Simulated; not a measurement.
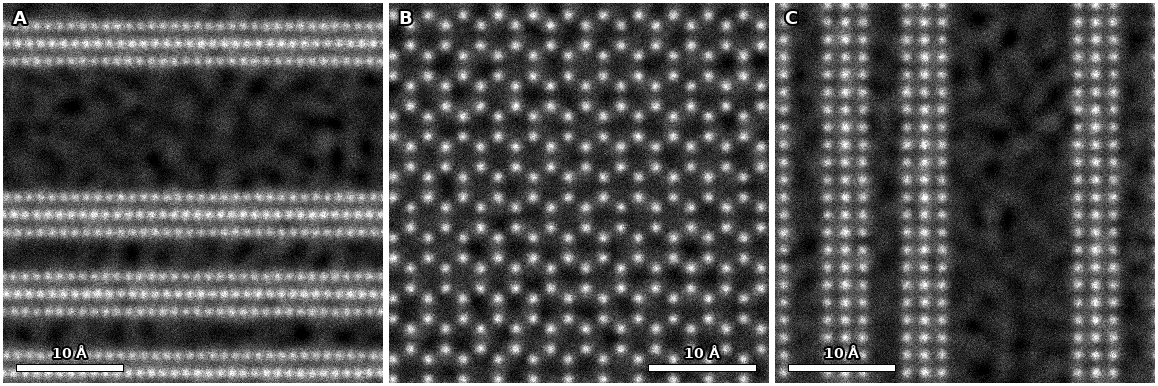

Three views of MoSe2 (P-3m1, No. 164) along different zone axes. Simulated as the projected potential of neutral atoms (B = 0.3 Å²) blurred by a 0.50 Å probe, the thin-sample limit of integrated differential phase contrast. The display is stretched by a gamma of 0.8; percentages refer to the linear signal. Shot noise and the speckle of an amorphous layer were added. Atomic positions: coordinates from a relaxation with DFT PBE, scalar-relativistic, plane waves, PAW.

```
Mo Se
1.0
     3.32059    0.00000    0.00000
    -1.66030    2.87572    0.00000
     0.00000    0.00000   38.73620
Mo Se
4 8
Direct
  0.66667 0.33333 0.90325
  0.66667 0.33333 0.29063
  0.33333 0.66667 0.70937
  0.33333 0.66667 0.09675
  0.33333 0.66667 0.94633
  0.33333 0.66667 0.33371
  0.66667 0.33333 0.75245
  0.66667 0.33333 0.13984
  0.33333 0.66667 0.86016
  0.33333 0.66667 0.24755
  0.66667 0.33333 0.66629
  0.66667 0.33333 0.05367
```

### Match the panels to the zone axes [001], [210] and [310].

A is [310]: projected cell 1.09 × 38.74 Å, 90°, plane group p2. B is [001]: projected cell 3.32 × 3.32 Å, 120°, plane group p6mm. C is [210]: projected cell 1.66 × 38.74 Å, 90°, plane group p2mm.

The PBE cell relaxation behind this (12 atoms in its input) took 23 s (wall time) on 4 threads (processor not recorded). Command: `dft run input.yaml --threads 4 --pin off --max-ram 8192MiB --backend cpu --events-out ev --progress --plain --runs-dir out`. The program was a development build.
